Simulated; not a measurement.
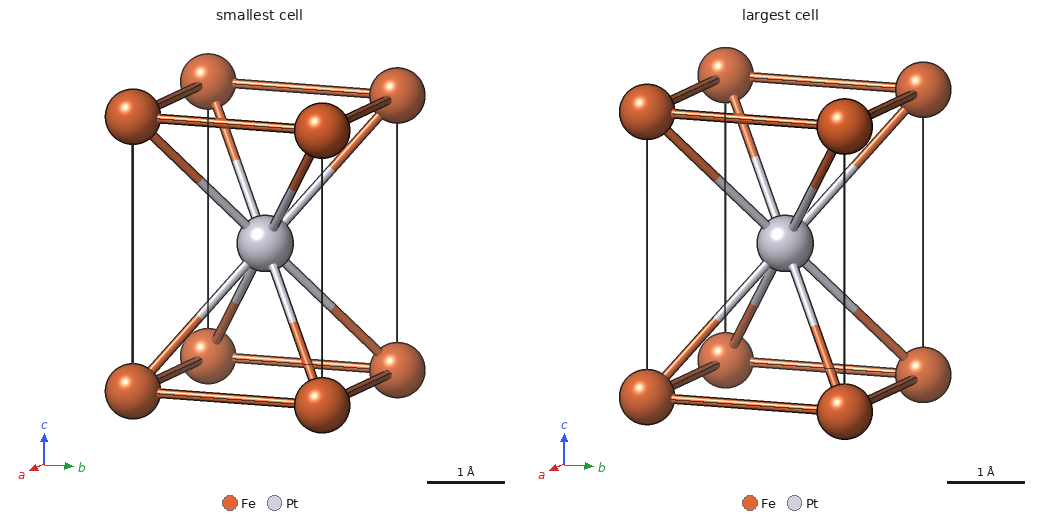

FePt, CuAu (L1₀) type, space group P4/mmm (No. 123), relaxed (cell and atoms, zero pressure) with six functionals; the smallest and the largest of the relaxed conventional cells are drawn to one scale (sticks follow a distance rule). The start was a structure as deposited in the Crystallography Open Database.

Alike in all runs: unnamed code; potentials built-in PAW; cutoff 420 eV; k mesh 10 × 10 × 7 on the run's cell of 2 atoms; occupations fermi-dirac, width 0.05 eV; collinear spin, ferromagnetic start; no spin-orbit coupling. All runs are metallic.

| level | volume (Å³/atom) | a (Å) | c (Å) | moment (μB/atom) |
| --- | --- | --- | --- | --- |
| PBE | 14.02 | 2.736 | 3.747 | 1.65 |
| LDA | 13.05 | 2.669 | 3.663 | 1.58 |
| revPBE | 14.28 | 2.753 | 3.767 | 1.68 |
| RPBE | ? | ? | ? | ? |
| BLYP | 14.78 | 2.788 | 3.805 | 1.66 |
| PBEsol | 13.42 | 2.694 | 3.699 | 1.61 |

What does RPBE give?

Volume 14.38 Å³/atom; a 2.760 Å; c 3.775 Å; moment 1.69 μB/atom. That is between revPBE and BLYP in volume.

Order the levels by the relaxed volume, smallest first.

LDA (13.05 Å³/atom), PBEsol (13.42 Å³/atom), PBE (14.02 Å³/atom), revPBE (14.28 Å³/atom), RPBE (14.38 Å³/atom), BLYP (14.78 Å³/atom). Rows within a few tenths of a per cent can't be told apart.

Caveat: the plane-wave basis is chosen anew once the cell has moved, so the energies of steps on either side of that aren't comparable; spin-orbit coupling is left out, which matters for Pt, if less for volumes and forces than for levels.

Wall-clock times with 2 atoms in the input: revPBE cell relaxation, 25 s; RPBE cell relaxation, 26 s; PBE cell relaxation, 26 s; PBEsol cell relaxation, 27 s; LDA cell relaxation, 30 s; BLYP cell relaxation, 37 s. They ran on 2 threads of Intel Xeon Platinum 8259CL (Skylake/Cascade Lake). This isn't a like-for-like benchmark. The hosts were shared, so the times are rough. The program was a development build.
